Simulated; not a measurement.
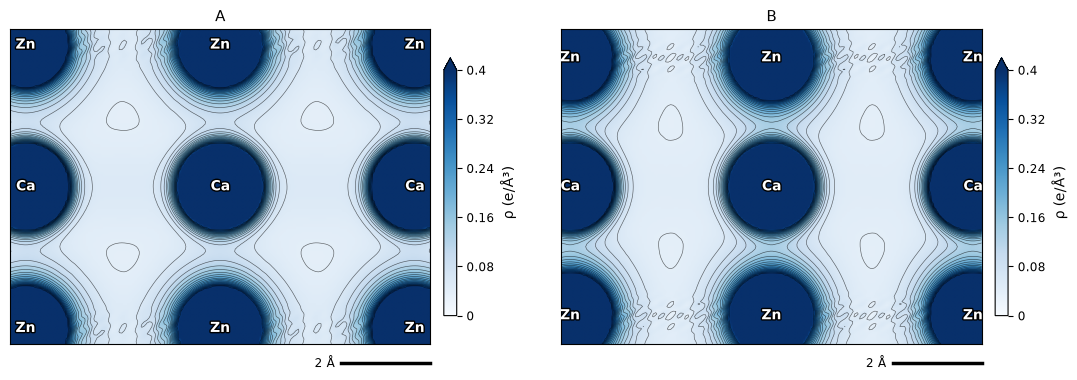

CaZn. The valence charge density (pseudo) of two cells that differ in size and shape, on the (011̄) plane of each (indices in the axes of the calculation cell), at one length scale and on one colour scale: A has 30.4 Å³ an atom and B 29.2.

The calculation used an electronic-structure code, DFT PBE, scalar-relativistic, plane waves, PAW.

The larger cell:

```
CELL_PARAMETERS angstrom
0.00000 3.18450 2.99693
3.18450 0.00000 2.99693
3.18450 3.18450 0.00000
ATOMIC_POSITIONS crystal
Ca 0.00000 0.00000 0.00000
Zn 0.50000 0.50000 0.50000
```

The smaller cell: a = 4.527 Å, b = 4.527 Å, c = 4.100 Å, α = 63.08°, β = 63.08°, γ = 53.84°.

Question: What changes from the larger cell to the smaller?

Answer: From the larger cell to the smaller, one Ca–Zn contact goes from 3.18 to 2.90 Å, and the density at its midpoint from 0.09 to 0.14 e/Å³; the pressure goes from −0.8 to 1.9 GPa.

Time and hardware: two timed runs behind this (PBE single point; inputs of 2 atoms) took 18 s of wall time each, on one thread of Arm Neoverse V2. The hosts were shared, and the program was a development build.
